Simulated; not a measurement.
Given this structure:

```
Al N
1.0
     4.40317    0.00000    0.00000
     0.00000    4.40317    0.00000
     0.00000    0.00000    4.40317
Al N
4 4
Direct
  0.00000 0.00000 0.00000
  0.00000 0.50000 0.50000
  0.50000 0.00000 0.50000
  0.50000 0.50000 0.00000
  0.25000 0.25000 0.25000
  0.25000 0.75000 0.75000
  0.75000 0.25000 0.75000
  0.75000 0.75000 0.25000
```

### Describe what this structure looks like.

The formula is AlN. Space group F-43m (No. 216), lattice face-centred cubic. It belongs to the family called zinc blende (sphalerite type). Counting shared atoms by their share gives 4 Al, 4 N, or 8 atoms. Al is linked to four N in a tetrahedral arrangement at 1.91 Å. N is coordinated by four Al in a tetrahedral arrangement at 1.91 Å. The bonds build a three-dimensional framework.

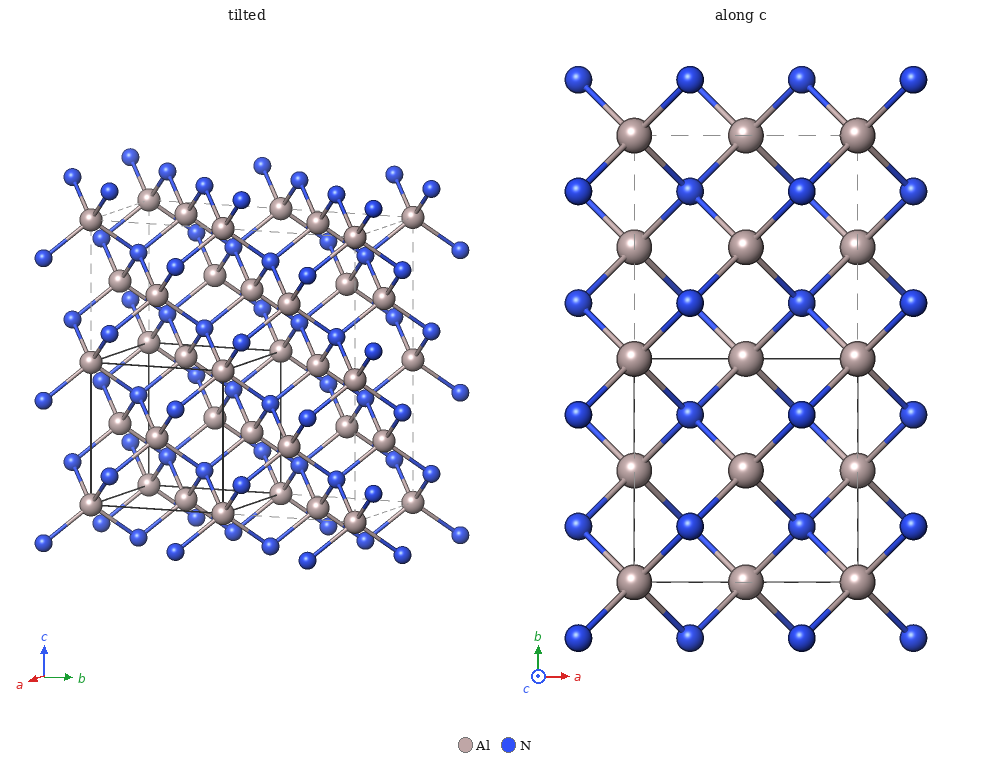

An orthographic ball-and-stick view of the structure, slightly off an axis and along the c axis. A block of 1×2×2 cells is shown, with one conventional unit cell in solid outline. A few atoms beyond the faces are included. Colours: aluminium light grey, nitrogen blue.

The starting point was a structure listed in the Materials Project. Earlier steps of the study, as a rule a relaxation of our own, may have changed the cell and positions, so they can lie some per cent off the listed ones. The program was used for an electronic-structure calculation on it.

A run of the PBE phonon calculation behind this needed 9.5 s (wall time) on 4 threads of Arm Neoverse V1, with a peak memory of 0.44 GiB. Command: `dft run input.yaml --threads 4 --pin off --max-ram 8192MiB --backend cpu --events-out ev --progress --plain --runs-dir out`. The host was shared with other jobs. The program was a development build.
